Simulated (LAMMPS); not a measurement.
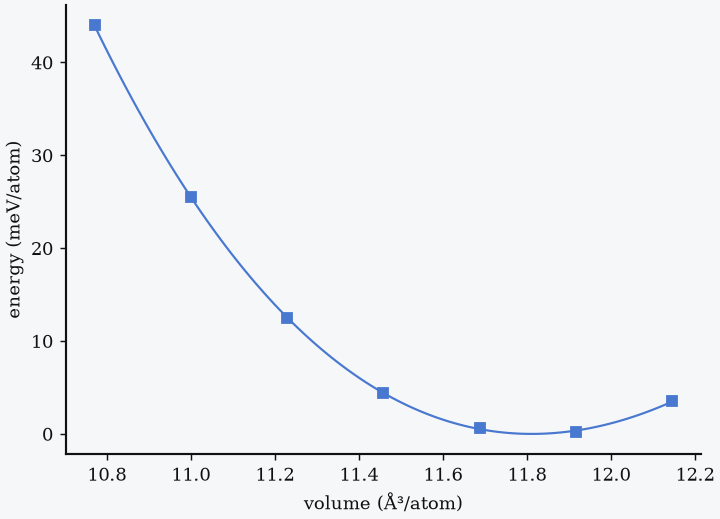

Plotted: energy against volume.

How it was computed, with LAMMPS 22 Jul 2025 update 4: interatomic potential or force field; energies at scaled volumes of the given cell, shape and fractions fixed unless a setting frees them, counted from the fit's minimum, third-order Birch-Murnaghan fit.

**For which of these solids was it computed?**
A. Ir, Fm-3m (No. 225)
B. Cu, I4/mmm (No. 139)
C. Si, I4/mmm (No. 139)

B, Cu: energy from 0.24 meV/atom to 43.98 meV/atom, V0 11.81 Å³/atom, B0 125 GPa. The others give: Si, energy from 0.01 meV/atom to 23.40 meV/atom, V0 21.23 Å³/atom, B0 91.4 GPa; Ir, energy from 0.78 meV/atom to 83.58 meV/atom, V0 14.16 Å³/atom, B0 371 GPa.

For Cu, limits of the calculation: shape and atomic fractions are frozen while scaling, which makes layered, chain and framework solids too stiff.

For Si, limits of the calculation: shape and atomic fractions are frozen while scaling, which makes layered, chain and framework solids too stiff.

Run times: 3 timed runs behind this needed 0.09 to 0.21 s of wall time each, on one thread of various Arm Neoverse and Intel Xeon processors. Launch command: `lmp -in in.lammps -log none -nocite`. The hosts were shared with other jobs, which can slow a run.
